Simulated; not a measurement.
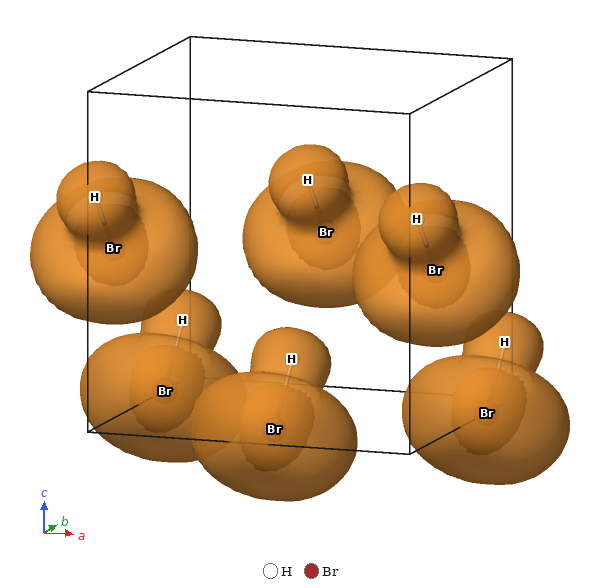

*HBr. Isosurface of the ELF at 0.75 (orange), seen slightly off an axis. Core shells and regions of very low density are left out. Sticks mark near contacts.*

Space group Cmc2₁; changed on purpose from its base cell (strain -0.050 along x and y, +0.050 along z, atoms carried along); not relaxed (largest force 1.6 eV/Å); computed pressure about 3 GPa in this cell.

The calculation used an electronic-structure code, DFT PBEsol, scalar-relativistic, plane waves, PAW.

Question: What do the ELF domains correspond to?

Answer: The surface consists of four joined regions spread over several atoms (Br, H), in which their bonds and any lone pairs are merged, counted in one cell of 8 atoms. Any copies at cell faces, edges or corners count once. Along the contacts the grid gives the following. Br–H (1.39 Å): the ELF climbs to about 1 towards the hydrogen, as it does in any bond to H (a covalent bond by its length).

Question: Does the calculation give a band gap?

Answer: It is gapped, with a Kohn–Sham gap of 4.4 eV on the k-point mesh, an upper bound to the gap of this method.

Cost: the PBEsol single point behind this (4 atoms in its input) took 6 s of wall time on one thread of Arm Neoverse V1, with a peak memory of 0.33 GiB. The command was `dft run input.yaml --threads 1 --pin off --max-ram 2560MiB --backend cpu --events-out ev --progress --plain --runs-dir out`. The host was shared, so the time is rough. The program was a development build.
